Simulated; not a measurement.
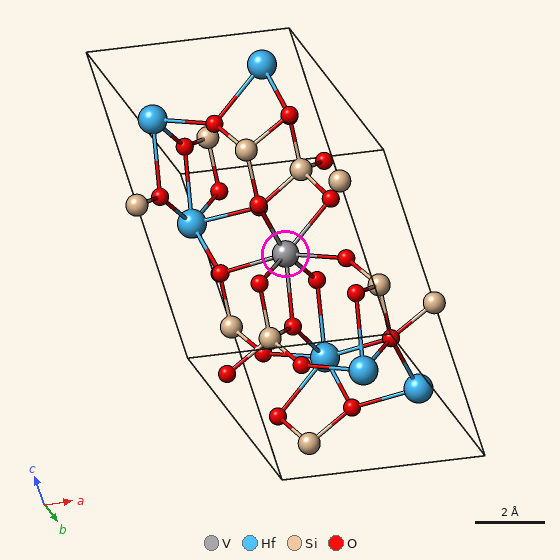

Crystal structure, ball-and-stick style, seen from a general direction. Atoms at the boundary of the supercell (the box) are drawn once for each face, edge or corner they touch. The host is HfSiO$_{4}$, in a cell of 36 sites, and the cell carries a charge of +1. A ring marks the defect's site.

Which defect is modelled here, and what are its neighbours?

Answer. Vanadium on a hafnium site (a substitutional impurity). It is bonded to eight O at about 2.1 Å. Not all metal-metal contacts are counted.

Calculation details: unnamed code, DFT PBE, scalar-relativistic, plane waves, PAW; a basis cut at 420 eV, Brillouin-zone sampling on a 2×2×2 mesh, Gaussian smearing of 0.02 eV, collinear spins.

Is the defect magnetic?

Answer. No net moment.

The atoms were relaxed in the host's cell with DFT PBE, scalar-relativistic, plane waves, PAW.

Run time: the PBE relaxation behind this (36 atoms in its input) took 47 s on 8 threads of Arm Neoverse V1, with a peak memory of 2.5 GiB. The machine was shared, and the program was a development build.
